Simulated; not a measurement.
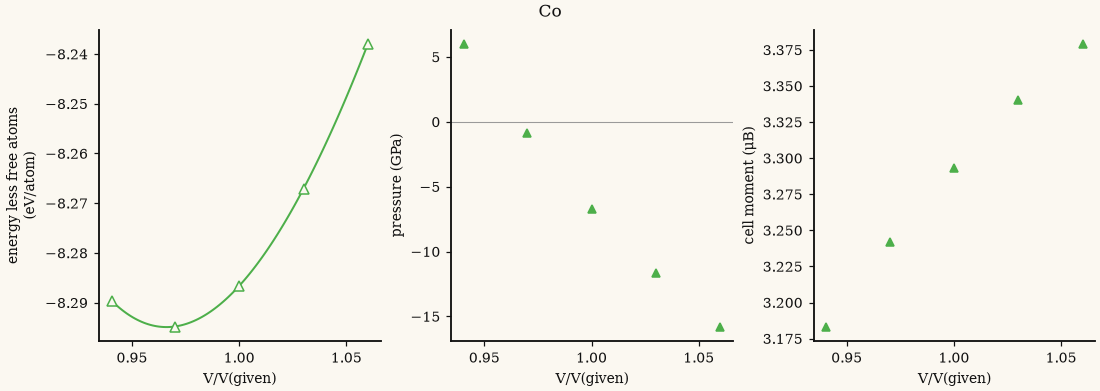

The figure shows the energy less free atoms, pressure and cell moment against V/V(given) for Co, space group P6_3/mmc (No. 194).

Starting cell:
```xyz
2
Lattice="2.5190 0.0000 0.0000 -1.2595 2.1815 0.0000 0.0000 0.0000 4.0910" Properties=species:S:1:pos:R:3 pbc="T T T"
Co    0.0000    1.4543    1.0228
Co    1.2595    0.7272    3.0682
```

Method: periodic Kohn-Sham DFT of a crystal at fixed atoms, scaled to the stated factor times the given cell; pressure positive in compression, energy less spherical unpolarised free atoms. Level: PBE, collinear spin. The state reached is ferromagnetic.

- method: all-electron LAPW
- relativity: scalar
- k mesh: 19×19×10
- occupations: Fermi–Dirac
- smearing width: 0.05 eV
- basis error target: 0.5 (meV/atom)
- nucleus: Gaussian

V(given) is 11.24 Å³/atom.

**Give the fitted equation-of-state parameters.**

A third-order Birch–Murnaghan fit gives V0 = 10.86 Å³/atom, B0 = 212 GPa and B′ = 4.7.

**Read off the course of the pressure.**

It falls from 6.0 GPa at V/V(given) 0.941 to −15.8 GPa at 1.060, and changes sign near 0.966.

**Read off the course of the cell moment.**

It rises from 3.183 μB at V/V(given) 0.941 to 3.379 μB at 1.060.

Note: the moment on Co can depend on the start; the atomic fractions, and in a volume scan the shape, are frozen while scaling, which makes layered, chain and framework solids too stiff.

Run times: 5 timed runs behind this (inputs of 2 atoms) needed 90 s to 1.7 min of wall time each (median 95 s), on one thread (processor not recorded). The program was a development build.
